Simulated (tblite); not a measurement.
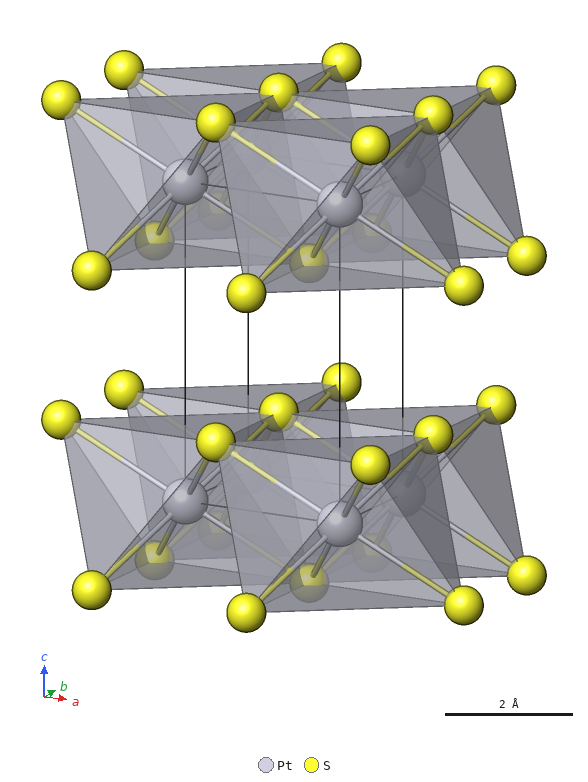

The input geometry (polyhedral view of the cell of the calculation, seen slightly off an axis; polyhedra are completed across the faces of the cell).

**Run report: PtS2, single-point calculation**

- system: PtS2 (P-3m1, 3 atoms in the cell)
- method: GFN1-xTB tight binding on a periodic cluster of cells at the zone centre (tblite 0.8.0)

The structure derives from an entry of the Crystallography Open Database. The geometry comes from this level: r2scan-rvv10.

## Output
```
------------------------------------------------------------
  cycle        total energy    energy error   density error
------------------------------------------------------------
      1     -211.5942104769  -2.1122397E+02   5.5643557E-01
      2     -211.7895662637  -1.9535579E-01   5.4800603E-01
      3     -213.8287037705  -2.0391375E+00   2.5644697E-01
      4     -213.8315218254  -2.8180549E-03   1.5181207E-02
      5     -213.8334469751  -1.9251497E-03   4.0651425E-03
      6     -213.8333907045   5.6270659E-05   1.6367768E-03
      7     -213.8335136558  -1.2295132E-04   2.7721817E-04
      8     -213.8335142417  -5.8591769E-07   1.6858417E-04
      9     -213.8335147695  -5.2777500E-07   1.4507469E-05
------------------------------------------------------------

 total:                                   2.353 sec
energy_per_cell -323.2614619632948
homo -9.799360545210245
lumo -8.791986559140856
stress [[4.283607946630521, -1.0215363452455028e-05, 2.94298763742582e-07], [-1.0215363452725987e-05, 4.28359635327066, 8.405156720864058e-08], [2.942987637966928e-07, 8.405156719532248e-08, 1.5614591909827773]]
charges [0.1877986404803499, -0.09388063125998321, -0.09392404930516501]
electrons 22.0
```

The run was set up as follows.

## The input
```python
import json
from ase import Atoms
from ase.build import make_supercell
from ase.units import Bohr, GPa, Hartree
from tblite.interface import Calculator

atoms = Atoms(['Pt', 'S', 'S'],
              cell=[[3.55262409, 0.0, 0.0], [-1.77631204, 3.07666271, 0.0], [0.0, 0.0, 5.12283074]],
              scaled_positions=[[0.0, 0.0, 0.0], [0.333333333, 0.666666667, 0.239254212], [0.666666667, 0.333333333, 0.760745788]],
              pbc=True)
cluster = make_supercell(atoms, [[3, 0, 0], [0, 3, 0], [0, 0, 2]])
calc = Calculator('GFN1-xTB', cluster.numbers, cluster.positions / Bohr, lattice=cluster.cell[:] / Bohr, periodic=cluster.pbc)
calc.set('temperature', 0.02 / Hartree)
calc.set('max-iter', 150)
res = calc.singlepoint()
levels = res.get('orbital-energies') * Hartree
nv = round(res.get('orbital-occupations').sum() / 2)
cells = len(cluster) // len(atoms)
out = {'energy_per_cell': res.get('energy') * Hartree / cells, 'homo': levels[nv - 1], 'lumo': levels[nv],
       'stress': (-res.get('virial') * Hartree / cluster.get_volume() / GPa).tolist(), 'charges': res.get('charges')[:len(atoms)].tolist(), 'electrons': 2 * nv / cells}
json.dump(out, open('results.json', 'w'))
for key, value in out.items():
    print(key, value)
```

Run as:
```bash
python run.py
```

## Key numbers

| quantity | value |
| --- | --- |
| outcome | converged |
| space group (tolerance 0.01 Å) | P-3m1 (164) |
| electrons treated | 22 |
| total energy | −323.2615 eV |
| band gap | 1.01 eV |
| pressure | 3.38 GPa |
| hardware | 1 thread of Arm Neoverse V2, 24 GiB of memory available, shared host |
| wall time | 3 s |
| peak memory | 0.12 GiB |
